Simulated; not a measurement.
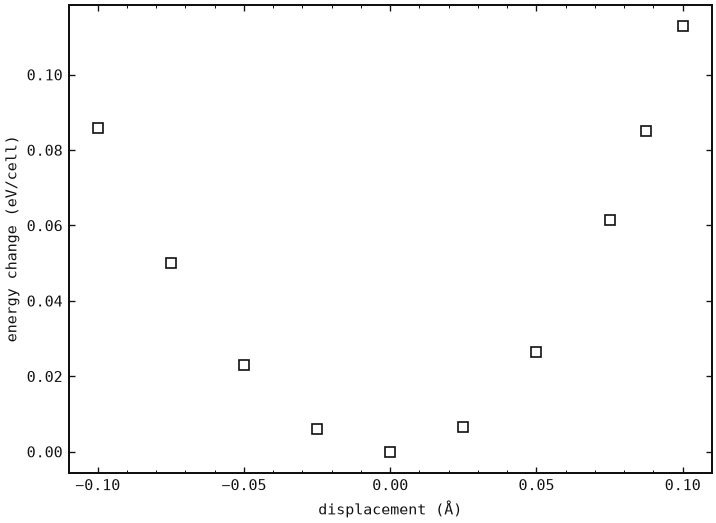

The plot gives the computed energy change against displacement.

Method: all atoms of one element of a crystal moved along a line, all else fixed, by plane-wave density functional theory with PAW datasets, free energies less that of the undisturbed cell, pressure positive in compression; scalar-relativistic. Level: r2SCAN, no spin polarisation.

> For which of these solids was it computed?
A. SiO₂, P4_2/mnm (No. 136), 7.8 Å³/atom, moved element Si, direction [0.0, 0.0, -1.0]
B. HfO₂, Fm-3m (No. 225), 10.8 Å³/atom, moved element O, direction [0.0, 1.0, 0.0]
C. SiC, F-43m (No. 216), 10.3 Å³/atom, moved element Si, direction [-0.57735, -0.57735, -0.57735]

C, SiC: energy change from 0.0000 eV/cell to 0.1129 eV/cell. The others give: HfO₂, energy change from 0.0000 eV/cell to 0.0294 eV/cell; SiO₂, energy change from 0.0000 eV/cell to 0.9662 eV/cell.

Time and hardware: 28 of the runs behind this (r2SCAN single point; inputs of 2 to 6 atoms) took 3.1 to 14 s of wall time each (median 6.2 s), on 1 to 2 threads of various AMD EPYC and Intel Xeon processors. The hosts were shared with other jobs. The program was a development build.
